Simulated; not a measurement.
This input was run:

```
crystal:
  lattice:
    - [4.2537236016, 0.0, 0.0]
    - [-2.1268618008, 3.6838326996, 0.0]
    - [0.0, 0.0, 7.3277417259]
  atoms:
    - { symbol: Eu, position: [0.0, 0.0, 0.0], spin: 7.0, spin_axis: [1.0, 1.0, 1.0] }
    - { symbol: Al, position: [0.3333333333, 0.6666666667, 0.6276069882] }
    - { symbol: Al, position: [0.6666666667, 0.3333333333, 0.3723930118] }
    - { symbol: Ge, position: [0.3333333333, 0.6666666667, 0.2672599064] }
    - { symbol: Ge, position: [0.6666666667, 0.3333333333, 0.7327400936] }
basis:
  ecutwfc: 420
  ecutrho_ratio: 4
kpoints:
  mp_grid: { grid: [8, 8, 4] }
hamiltonian:
  xc: pbe
  hubbard: { sites: [{ species: Eu, l: f, u_eff: 6.0 }] }
scf:
  occupations: { method: gaussian, width: 0.05 }
  lower_state_search: "off"
output:
  forces: true
  stress: true
  eigenvalues: true
  populations: true
  hubbard: { sites: [{ species: Eu, l: f }] }
  dos: { projected: true, de: 0.02 }
magnetization:
  noncollinear: true
  spin_orbit: true
checkpoint:
  read: start.run
  write: ck
  compress: false
  write_wavefunctions: false
  write_every: 100000
```

Command:
```bash
dft run input.yaml --threads 4 --pin off --max-ram 7168MiB --backend cpu --events-out ev --progress --plain --runs-dir out
```

What will the density of states look like?

It is a metal. The density of states at the Fermi level is about 0.47 per eV and cell (mean within 0.25 eV), or 0.094 per atom. By projected weight, the states within 0.3 eV of the Fermi level are Ge (55 %), Eu (25 %) and Al (20 %). The tallest peak in the window is at −2.0 eV; by projected weight it is Eu (80 %).

The run is magnetic, with a net spin moment of 7.0 μB a cell, so time reversal doesn't pair the spinor levels.

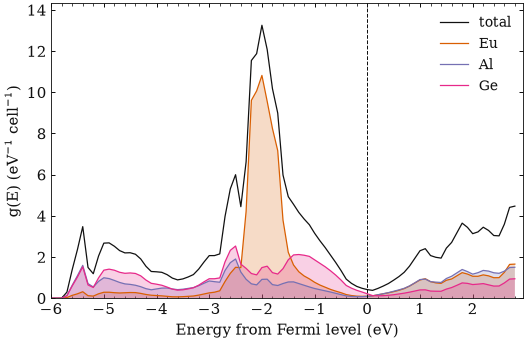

Density of states. Energies are counted from the Fermi level. The partial curves are projected on Löwdin-orthogonalised atomic shells.

The PBE+U single point with spin-orbit coupling behind this (5 atoms in its input) took 73 s on 4 threads of Intel Xeon Platinum 8488C (Sapphire Rapids), with a peak memory of 3.3 GiB. The host was shared, so the time is rough. The program was a development build.
